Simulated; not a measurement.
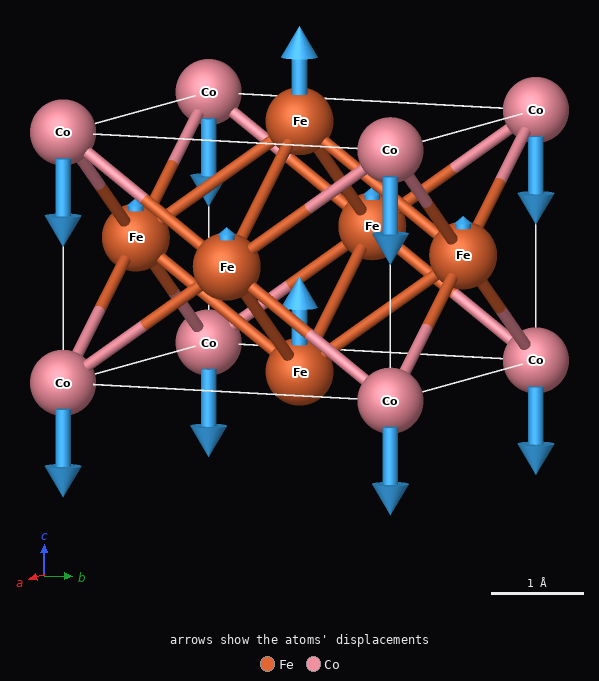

One vibrational mode of a crystal of Fe$_{3}$Co at the zone centre. The blue arrows are the displacements of the atoms (eigenvector over the root of the mass), of arbitrary overall length and sign. The picture is a ball-and-stick view of the cell of the calculation, seen slightly off an axis.

The calculation used DFT LDA, scalar-relativistic, plane waves, PAW. Set-up: plane-wave cutoff 420 eV; k-point mesh 12 × 12 × 16; occupations gaussian; smearing width 0.2 eV; collinear spin.

The frequencies depend somewhat on the k-mesh and the smearing.

Describe the mode and give its frequency.

This is the A₂u mode at 205 cm⁻¹, optical level 2 of 6, counted from below, infrared-active by symmetry. The Co sublattice moves against the Fe (1c) and Fe (2e) sublattices, along c; the kinetic energy is shared as Co 62 %, Fe 38 %. In this calculation the crystal has no gap, so free carriers would screen its infrared response.

Time and hardware: the LDA phonon run behind this took 27 min of wall time on 2 threads of Intel Xeon at 2.5 GHz (Skylake/Cascade Lake), with a peak memory of 3.8 GiB. The host was shared, so the time is rough. The program was a development build.
